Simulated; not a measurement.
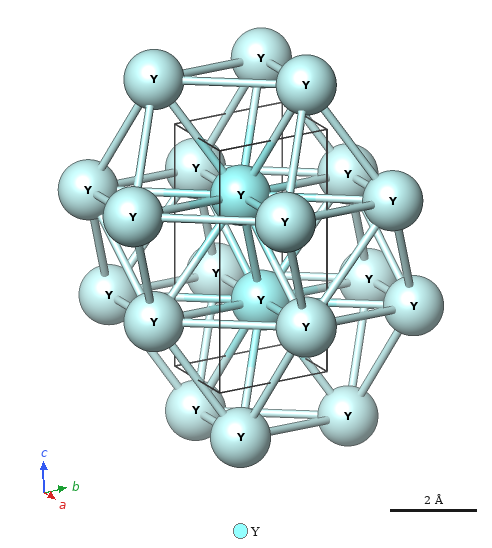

A ball-and-stick rendering, viewed slightly off an axis. Lines trace the edges of the unit cell. Atoms just outside the outline that bond to atoms inside are added, in fainter colours.

The lattice constants are a = 3.65 Å, b = 3.65 Å, c = 5.75 Å, α = 89.63°, β = 90.00°, γ = 120.00°.

Sticks join Y–Y up to 3.98 Å (cut-off distances).

Question: What is the number of atoms per cell?

Answer: 2 (yttrium), counting shared atoms by their share.

Question: What are the neighbours of Y?

Answer: Each Y has twelve Y in an anticuboctahedral arrangement at about 3.6 to 3.7 Å.

Question: What pseudo-symmetry does the cell have?

Answer: Strictly the space group is C2/m (No. 12, within 0.01 Å). It is a distorted form of a primitive hexagonal structure, space group P6_3/mmc (No. 194) within 0.25 Å: hexagonal close-packed (Mg type).

Provenance: a structure as deposited in the Crystallography Open Database. The cell was then strained or its atoms displaced on purpose. It was run through an electronic-structure code as a DFT input.

The PBE single point behind this (2 atoms in its input) took 24 s (wall time) on one thread of virtual AMD Turin (Zen 5), with a peak memory of 0.8 GiB. The host was shared, so the time is rough. The program was a development build.
